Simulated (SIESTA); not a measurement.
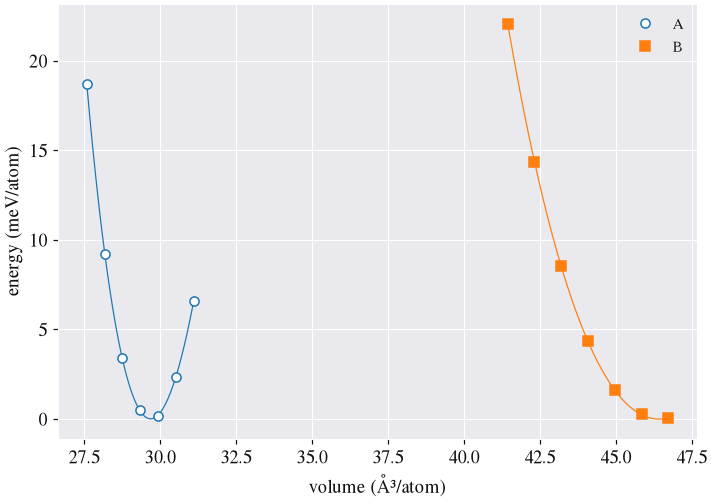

The figure compares two calculations of the energy against volume, each curve from its own zero. The first is for KI, space group Fm-3m (No. 225).

The cell holds 2 atoms.

Computed with SIESTA 5.4.2: DFT in numerical atomic orbitals with pseudopotentials, no spin polarisation; energies at scaled volumes of the given cell, shape and fractions fixed, counted from the fit's minimum, third-order Birch-Murnaghan fit. Level: PBE.

k mesh 7×7×7; occupations Fermi–Dirac; smearing width 0.05 eV; potentials PseudoDojo 0.4 standard, converted to PSML; program settings basis DZP, mesh cutoff 800 Ry.

In the second, K is replaced by Ag on all its sites, which gives AgI in the same structure. The second calculation uses k mesh 8×8×8.

Which of A and B is the second calculation, and what did the change do?

Answer. A. The equilibrium volume falls from 46.43 to 29.69 Å³/atom (−36 %) and the bulk modulus rises from 10.7 to 34.4 GPa (+221 %).

For KI, limits of the calculation: mulliken charges of long orbitals.

For AgI, limits of the calculation: short basis over semicore shells.

V0 and the bulk modulus come from third-order Birch–Murnaghan fits.

Cost: of two timed runs behind this (PBE equation of state; inputs of 2 atoms), the shorter needed 2.7 min of wall time and the longer 3.3 min, on one thread of Arm Neoverse V1 or Arm Neoverse V2. The hosts were shared with other jobs, which can slow a run.
